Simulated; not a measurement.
System: Ag2BiSbTe4.

Space group I-4m2. Spin-orbit coupling, left out here, splits and shifts the levels of such heavy elements, by tenths of an eV up to several eV. The cell comes from a database of computed structures, not from a measurement.

```
CELL_PARAMETERS angstrom
0.00000 -6.19625 0.00000
6.19625 0.00000 0.00000
0.00000 0.00000 12.31452
ATOMIC_POSITIONS crystal
Ag 0.50000 0.50000 0.00000
Ag 0.00000 0.00000 0.50000
Ag 0.00000 0.50000 0.25000
Ag 0.50000 0.00000 0.75000
Sb 0.50000 0.00000 0.25000
Sb 0.00000 0.50000 0.75000
Bi 0.00000 0.00000 0.00000
Bi 0.50000 0.50000 0.50000
Te 0.00000 0.50000 0.00017
Te 0.50000 0.00000 0.50017
Te 0.50000 0.50000 0.24566
Te 0.00000 0.00000 0.74566
Te 0.00000 0.50000 0.49983
Te 0.50000 0.00000 0.99983
Te 0.00000 0.00000 0.25434
Te 0.50000 0.50000 0.75434
```

These are results of an electronic-structure code, DFT PBE, scalar-relativistic, plane waves, PAW, not measurements.

**What makes up the frontier states of this crystal?**

The calculation finds no gap at the Fermi level (semilocal functionals can close small gaps).
The states at the Fermi level: Te 5p (55 %), Sb 5p (15 %) and Bi 6p (15 %) by Löwdin projection on a minimal orbital set; in space Te about 60 %, Sb about 15 %, Ag about 15 % and Bi about 10 %.

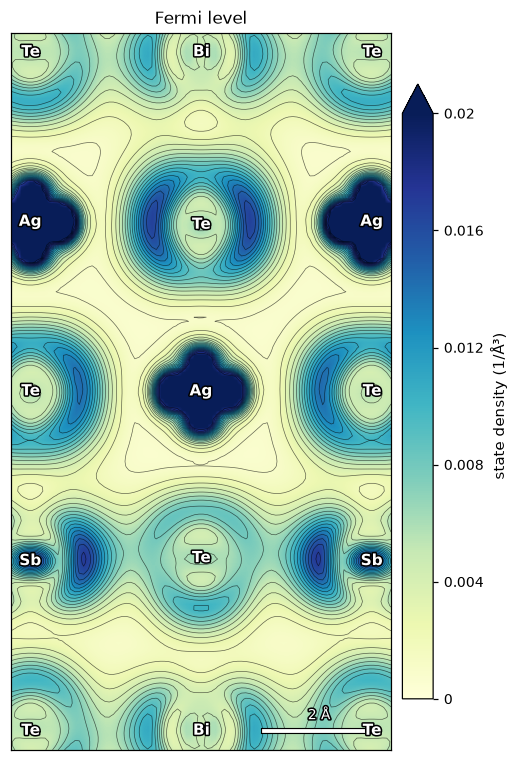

Computed densities of these states (window −0.25 to +0.25 eV about the Fermi level) on the (010) plane of the conventional cell.

Core electrons are frozen (PAW), so the fields are smoothed inside the atomic spheres.

Run times: of two timed runs behind this (inputs of 8 atoms), the shorter needed 1.8 min of wall time and the longer 2.3 min, on 2 threads of Arm Neoverse N1. Launch command: `dft run input.yaml --threads 2 --pin off --max-ram 4096MiB --backend cpu --events-out ev --progress --plain --runs-dir out`. The hosts were shared with other jobs. The program was a development build.
